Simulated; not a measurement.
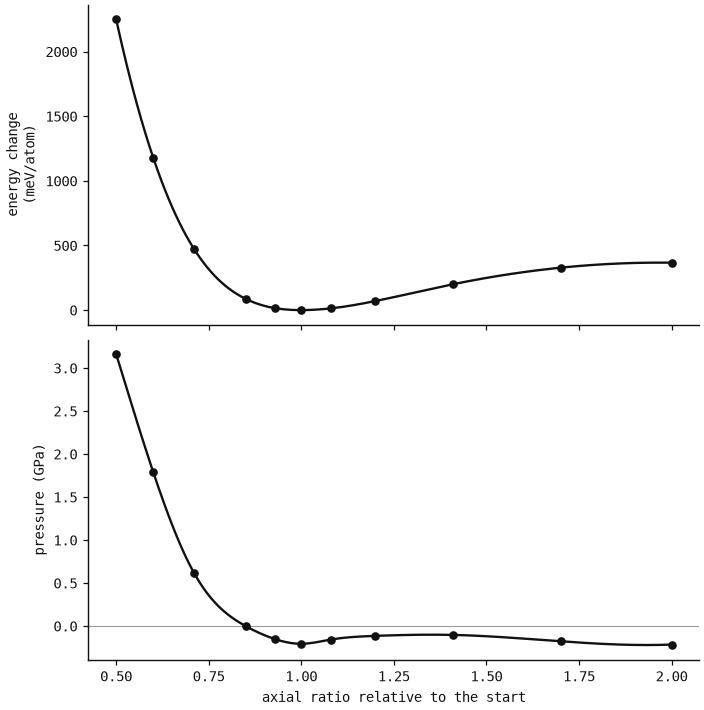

The figure shows the energy change and pressure against relative axial ratio for Sr, space group Im-3m (No. 229).

Starting cell:
```
CELL_PARAMETERS angstrom
-2.42500 2.42500 2.42500
2.42500 -2.42500 2.42500
2.42500 2.42500 -2.42500
ATOMIC_POSITIONS crystal
Sr 0.00000 0.00000 0.00000
```

Computed with an electronic-structure code: deformation of a crystal at fixed volume, lengths along the axis scaled against those across it, fractional coordinates fixed, by plane-wave density functional theory with PAW datasets, free energies less that of the undisturbed cell, pressure positive in compression; scalar-relativistic. Level: r2SCAN, no spin polarisation.

| setting | value |
| --- | --- |
| wave cutoff | 500 eV |
| k mesh | 16×16×16 |
| occupations | Gaussian |
| smearing width | 0.15 eV |
| k shift | (0, 0, 0) (mesh steps) |
| start | as given |
| path | trigonal |
| axis direction | (0.5774, 0.5774, 0.5774) (Cartesian unit vector) |

Question: At which relative axial ratio is the energy change least?

Answer: The lowest computed point is at relative axial ratio 1.00 (0 meV/atom), in a single well.

Question: Read off the course of the pressure.

Answer: It goes from 3.162 GPa at relative axial ratio 0.50 to −0.215 GPa at 2.00, not monotonically, and changes sign near 0.85.

Keep in mind: reference crystal is not relaxed.

Cost: 11 of the runs behind this (r2SCAN single point) took 17 to 53 s of wall time each (median 36 s), on one thread of Arm Neoverse V1. Launch command: `dft run input.yaml --threads 1 --pin off --max-ram 2560MiB --backend cpu --events-out ev --progress --plain --runs-dir out`. The hosts were shared, and the program was a development build.
